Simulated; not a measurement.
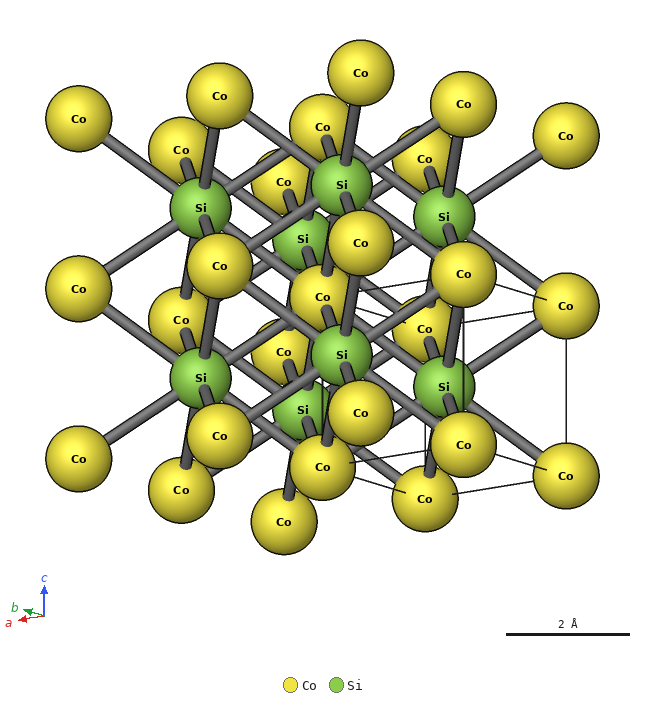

The structure as given in the input (ball-and-stick view of the cell of the calculation, repeated 2 × 2 × 2, seen at an oblique angle). Near neighbours in the crystal (not all of them lie inside the picture): Co has 8 Si at 2.46 Å; Si has 8 Co at 2.46 Å.

# Run report: CoSi, single-point calculation

CoSi (2 atoms in the cell), computed with DFT PBE, scalar-relativistic, plane waves, PAW, spin-polarised.

The structure derives from a Materials Project entry. It belongs to a series of runs on one base structure; here: volume × 1.06. Figures and captions count atoms from 1; the log counts them from 0 in places.

## Output
```
Engine: dft, x86_64-unknown-linux-gnu
Pseudopotentials: kind: paw
Pseudopotential: Co, paw, valence charge 17, recommended cutoff 420 eV (normal), Co.paw
Pseudopotential: Si, paw, valence charge 4, recommended cutoff 420 eV (normal), Si.paw
Functional definition: PBE
  parameter kappa = 0.804
  parameter beta = 0.06672455060314922
  exchange = pbe_x(kappa = kappa, mu = beta*pi^2/3)
  correlation = pbe_c(beta = beta)
Crystal: 2 atoms, lattice volume = 22.920 Å³
Basis set: ecut = 420 eV, 461 PW (Γ), exchange–correlation on 40×40×40 points (8 copies of the dense FFT grid, shifted against one another)
Bands: 15, of which v1, the nominal top of the filled ones, is band 11 counted from 1 (10 counted from 0)
Symmetry: 48 space group operations
Space group: Pm-3m (ITA 221), of the structure as read, at distance tolerance 2.8e-5 Å
Magnetic group: BNS 221.92 (UNI 1594), of the structure as read, at distance tolerance 2.8e-5 Å
k-points: 165 of 4096
Non-local potential: Co, projectors of the file, l = 0: 3, l = 1: 2, l = 2: 3, l = 3: 1
Non-local potential: Si, projectors of the file, l = 0: 2, l = 1: 2, l = 2: 2
PAW form: soft (Blöchl's): semilocal exchange-correlation on the pseudo side does not see the compensation charge
PAW one-centre angular grid: Co, 590 points (default); XC on 64 Gauss nodes
PAW one-centre angular grid: Si, 110 points (default); XC on 64 Gauss nodes
Initial density: superposition of atomic densities (chi_scale 0.1, normalization cell)
Starting moments: Σ|m| = 0.7 μB on 1 of 2 sites
Initial wavefunctions: pseudopotential atomic-orbital guess
Functional: x = pbe(κ = 0.804, μ = 0.2195149727645171), c = pbe(β = 0.06672455060314922)
SCF iter   1: F=—  HF=-5761.626789 eV  |F-HF|=—  |Δ(HF+E_count)|=         —  Δρ=8.14e-2 (↑1.76e-2 ↓8.14e-2)  dr2=1.05e0  dr2_m=3.03e-1  M=0.899 μB ∫|m|=0.975 μB  β_m=0.30  ethr=3.10e-3  ⟨swp⟩=4.3  Hψ=22856  notcnv=0
Mixer restart at iter 1: flushing history
preconditioner: auto → none  [metal: Δε(μ)=0.026 eV  Ē_g=8.697 eV  σ=0.100 eV  W_gap=0.14  n_scr=6 (ndim 8)  ℏωp=28.0 eV  f_vac=0.000  D(μ)=0.58/eV (n_scr^D=0)  sad-step TF]
SCF iter   2: F=—  HF=-5761.258782 eV  |F-HF|=—  |Δ(HF+E_count)|=         —  Δρ=2.80e-2 (↑2.80e-2 ↓2.16e-2)  dr2=2.06e-1  dr2_m=8.62e-2  M=0.822 μB ∫|m|=0.903 μB  β_m=0.30  ethr=3.10e-3  ⟨swp⟩=2.7  Hψ=10400  notcnv=0  defer=50
Mixer restart at iter 2: flushing history
SCF iter   3: F=—  HF=-5761.877716 eV  |F-HF|=—  |Δ(HF+E_count)|=   6.19e-1  Δρ=1.58e-2 (↑1.58e-2 ↓1.53e-2)  dr2=7.50e-2  dr2_m=3.60e-2  M=0.812 μB ∫|m|=0.888 μB  β_m=0.52  ethr=9.79e-4  ⟨swp⟩=2.2  Hψ=7862  notcnv=0  defer=50
SCF iter   4: F=—  HF=-5762.592616 eV  |F-HF|=—  |Δ(HF+E_count)|=   7.15e-1  Δρ=2.14e-2 (↑1.17e-2 ↓2.14e-2)  dr2=1.93e-1  dr2_m=5.34e-3  M=0.744 μB ∫|m|=0.808 μB  β_m=0.40  ethr=3.57e-4  ⟨swp⟩=2.0  Hψ=10808  notcnv=0  defer=49
SCF iter   5: F=—  HF=-5762.632883 eV  |F-HF|=—  |Δ(HF+E_count)|=   4.03e-2  Δρ=9.57e-3 (↑2.68e-3 ↓9.57e-3)  dr2=3.06e-2  dr2_m=3.20e-3  M=0.755 μB ∫|m|=0.820 μB  β_m=0.70  ethr=3.57e-4  ⟨swp⟩=2.2  Hψ=7950  notcnv=0  defer=55
SCF iter   6: F=—  HF=-5762.714279 eV  |F-HF|=—  |Δ(HF+E_count)|=   8.14e-2  Δρ=8.67e-3 (↑2.83e-3 ↓8.67e-3)  dr2=2.01e-2  dr2_m=1.88e-3  M=0.722 μB ∫|m|=0.778 μB  β_m=0.85  ethr=1.46e-4  ⟨swp⟩=2.0  Hψ=8531  notcnv=0  defer=58
SCF iter   7: F=—  HF=-5762.720493 eV  |F-HF|=—  |Δ(HF+E_count)|=   6.21e-3  Δρ=2.71e-3 (↑3.31e-4 ↓2.71e-3)  dr2=1.66e-3  dr2_m=3.45e-4  M=0.715 μB ∫|m|=0.768 μB  β_m=0.93  ethr=9.57e-5  ⟨swp⟩=2.2  Hψ=7738  notcnv=0  defer=58
SCF iter   8: F=—  HF=-5762.720995 eV  |F-HF|=—  |Δ(HF+E_count)|=   5.02e-4  Δρ=2.01e-3 (↑9.45e-4 ↓2.01e-3)  dr2=1.50e-3  dr2_m=6.24e-5  M=0.709 μB ∫|m|=0.759 μB  β_m=0.86  ethr=7.93e-6  ⟨swp⟩=2.1  Hψ=8344  notcnv=0  defer=59
SCF iter   9: F=—  HF=-5762.721116 eV  |F-HF|=—  |Δ(HF+E_count)|=   1.21e-4  Δρ=7.81e-4 (↑2.89e-4 ↓7.81e-4)  dr2=2.01e-4  dr2_m=1.34e-5  M=0.710 μB ∫|m|=0.761 μB  β_m=0.93  ethr=7.16e-6  ⟨swp⟩=1.5  Hψ=6126  notcnv=0  defer=59
SCF iter  10: F=—  HF=-5762.721144 eV  |F-HF|=—  |Δ(HF+E_count)|=   2.84e-5  Δρ=9.12e-5 (↑6.31e-5 ↓9.12e-5)  dr2=4.10e-6  dr2_m=4.56e-8  M=0.710 μB ∫|m|=0.761 μB  β_m=0.91  ethr=9.55e-7  ⟨swp⟩=2.0  Hψ=6077  notcnv=0  defer=59
SCF iter  11: F=—  HF=-5762.721146 eV  |F-HF|=—  |Δ(HF+E_count)|=   1.69e-6  Δρ=1.64e-5 (↑3.90e-6 ↓1.64e-5)  dr2=7.60e-8  dr2_m=9.71e-9  M=0.710 μB ∫|m|=0.761 μB  β_m=0.84  ethr=1.95e-8  ⟨swp⟩=2.2  Hψ=7328  notcnv=0  defer=59
SCF iter  12: F=—  HF=-5762.721146 eV  |F-HF|=—  |Δ(HF+E_count)|=   5.10e-8  Δρ=5.92e-6 (↑1.98e-6 ↓5.92e-6)  dr2=3.99e-9  dr2_m=3.02e-9  M=0.710 μB ∫|m|=0.761 μB  β_m=0.92  ethr=3.62e-10  ⟨swp⟩=2.0  Hψ=7720  notcnv=0  defer=59
SCF iter  13: F=-5762.721146 eV  HF=-5762.721146 eV  |F-HF|=3.45e-10  |Δ(HF+E_count)|=   1.26e-9  Δρ=8.65e-7 (↑6.60e-7 ↓8.65e-7)  dr2=4.20e-10  dr2_m=3.05e-12  M=0.710 μB ∫|m|=0.761 μB  ethr=1.90e-11  ⟨swp⟩=2.7  Hψ=15022  notcnv=0
SCF 1 converged in 13 iterations: F = -5762.721146 eV  dr2 = 4.20e-10
  greatest PAW one-centre occupation: 1.001 electrons in one spin orbital (limit 2), on the Co atom at site 0 (counted from 0), in its partial waves of l = 1
```

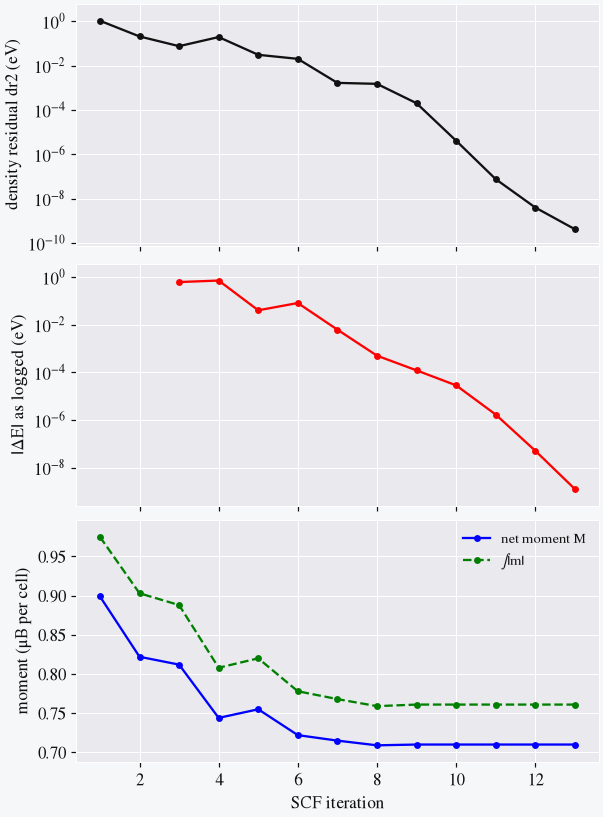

Convergence of the self-consistent field: density residual dr2, size of the energy change and magnetic moment against the SCF iteration. The residual comes down, with one marked jump up, by a factor of about 2.5, at step 4. The net moment goes from 0.9 to 0.7 μB per cell.

```
the search or the solves at the SCF's close seem to have found levels that the self-consistency loop had missed (the run counts 1). By its estimate they hold under 1e-12 electrons; where the run keeps them, the occupations were computed again with them
SCF converged after 13 iterations
Magnetization: 0.7103 μB (10.8552 up, 10.1448 down)
Absolute magnetization: 0.7615 μB (∫|ρ↑−ρ↓|, with the PAW one-centre terms)
Spin contamination: 0.0126 ħ² per cell (⟨S²⟩ above its minimum at these occupations)
Per-site moments (μB) at R_I (Å): [(0.7250004005554326, 1.0147575400574564), (0.006604749015537446, 1.0147575400574564)]
Free energy (F): -5762.721146 eV
Harris-Foulkes:  -5762.721146 eV  (|F-HF|=3.45e-10)
Internal energy: -5762.712632 eV  (E = F + TS)
E sigma→0 (E₀):  -5762.716889 eV
Entropy (-TS):   -0.008514 eV (-4.257 meV/atom)
Fermi energy:    16.257841 eV
--- Per-component energies (eV) ---
  E_band       = -253.044507
  E_kinetic    = 498.990208
  E_local      = -3570.550096  (includes V_loc(G=0)·N_el)
  E_nonlocal   = 481.132527
  E_hartree    = 1543.389367
  E_xc         = -215.850710
  E_vxc        = -254.302134  (∫ρ·V_xc dr)
  E_paw        = -2029.984294  (= ΣΔE_a)
  E_vpaw       = -495.092240  (= ΣTr[D̂ρ^β])
  E_aug_tail   = 0.000079  (compensation charges beyond the density's cutoff)
  E_ewald      = -2469.839713
  E_smearing   = -0.008514  (= −TS)
  E_closure    = 0.000000  (closes the sum)
  Σ components = -5762.721146   (vs F -5762.721146, Δ=0.00e0)
--- Forces (eV/Å), atoms counted from 1 ---
  atom   1  Co    -0.00000000    -0.00000000    -0.00000000
  atom   2  Si     0.00000000    -0.00000000     0.00000000
  max |Σ_I F_I| component: 2.63e-31 eV/Å
--- Stress (GPa, compression-positive) ---
      -10.284119      -0.000000       0.000000
       -0.000000     -10.284119       0.000000
        0.000000      -0.000000     -10.284119
  P = ⅓ Tr σ = -10.2841 GPa (-102.841 kbar)
--- Band table (eV; the first three rows and the last of 330) ---
  k-point 0 ↑: bands = ["-79.4195", "-42.7048", "-42.7048", "-42.7048", "2.4782", "12.2465", "12.2465", "14.6207", "14.6207", "14.6207", "18.9879", "18.9879", "18.9879", "23.4125", "23.4125"]
  k-point 1 ↑: bands = ["-79.4194", "-42.7065", "-42.7046", "-42.7046", "2.5500", "12.2162", "12.2684", "14.5601", "14.5601", "14.6257", "18.4598", "19.1108", "19.1108", "23.3975", "23.8842"]
  k-point 2 ↑: bands = ["-79.4190", "-42.7112", "-42.7042", "-42.7042", "2.7645", "12.0938", "12.3315", "14.4000", "14.4000", "14.6397", "17.3981", "19.4586", "19.4586", "23.3532", "24.7082"]
  k-point 164 ↓: bands = ["-78.5479", "-41.8998", "-41.8998", "-41.8998", "10.7597", "10.7597", "10.7597", "14.1561", "16.1856", "16.1856", "17.5610", "17.5610", "17.5610", "19.6279", "19.6279"]
--- Löwdin populations: 2 sites ---
  site symbol       q [e]    m [muB]
     0     Co     16.6062     0.6881
     1     Si      4.1173     0.0503
  spilling = 0.013171 (of n_electrons = 21.000000)
```

## File populations.tsv
```
# site	symbol	l	j	q_up	q_dn
# orbitals = lowdin
# n_electrons = 21.000000
# spilling = 0.013171
0	Co	0_3S	-	0.987359	0.987403
0	Co	0_4S	-	0.265886	0.268130
0	Co	1_3P	-	2.997316	2.996949
0	Co	2_3D	-	4.396545	3.706563
1	Si	0_3S	-	0.643524	0.635736
1	Si	1_3P	-	1.440267	1.397733
```

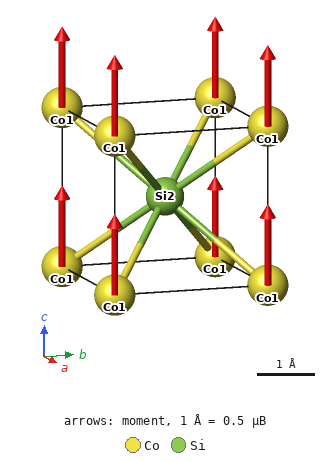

Magnetic moments of the sites as red arrows (ball-and-stick view of the cell of the calculation, seen slightly off an axis; atoms are numbered from 1 in the order of the input); small moments hardly show. The run is collinear, so the axis drawn is arbitrary. Site moments: Co1 (0.73 μB). They are counted near the atoms and needn't add up to the moment of the cell.

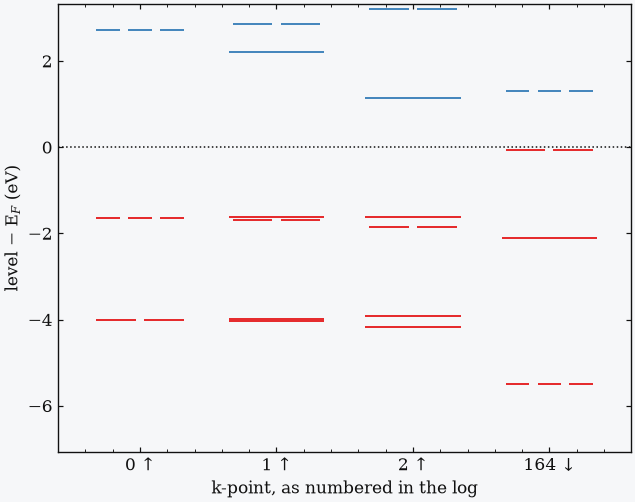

Kohn–Sham levels near the Fermi level (dotted) at the few k-points that the log prints; levels within 0.02 eV of each other stand side by side. The system is metallic on the full mesh.

This output came from the following input.

## The input
```yaml
crystal:
  lattice:
    - [2.8405844311, 0.0, 0.0]
    - [0.0, 2.8405844311, 0.0]
    - [0.0, 0.0, 2.8405844311]
  atoms:
    - { symbol: Co, position: [0.0, 0.0, 0.0], spin: 0.7 }
    - { symbol: Si, position: [0.5, 0.5, 0.5] }
basis:
  ecutwfc: 420
kpoints:
  mp_grid: { grid: [16, 16, 16] }
hamiltonian:
  xc: pbe
scf:
  occupations: { method: gaussian, width: 0.1 }
output:
  forces: true
  stress: true
  eigenvalues: true
  populations: true
magnetization:
  spin_polarized: true
```

## Summary

| quantity | value |
| --- | --- |
| outcome | converged |
| space group (tolerance 0.01 Å) | Pm-3m (221) |
| electrons treated | 21 |
| free energy | −5762.7211 eV |
| Fermi energy | 16.258 eV |
| gap on the k-point mesh | none (metallic) |
| net moment of the cell | 0.71 μB |
| integrated absolute moment | 0.76 μB |
| pressure | −10.28 GPa |
| largest force (length of the vector) | under 0.001 eV/Å |
| hardware | 1 thread of an x86-64 CPU, shared host |
| wall time | 12 s |
| peak memory | 0.46 GiB |

The cell is under a tension of 10.3 GPa at this level, so it is not at its volume of zero pressure.
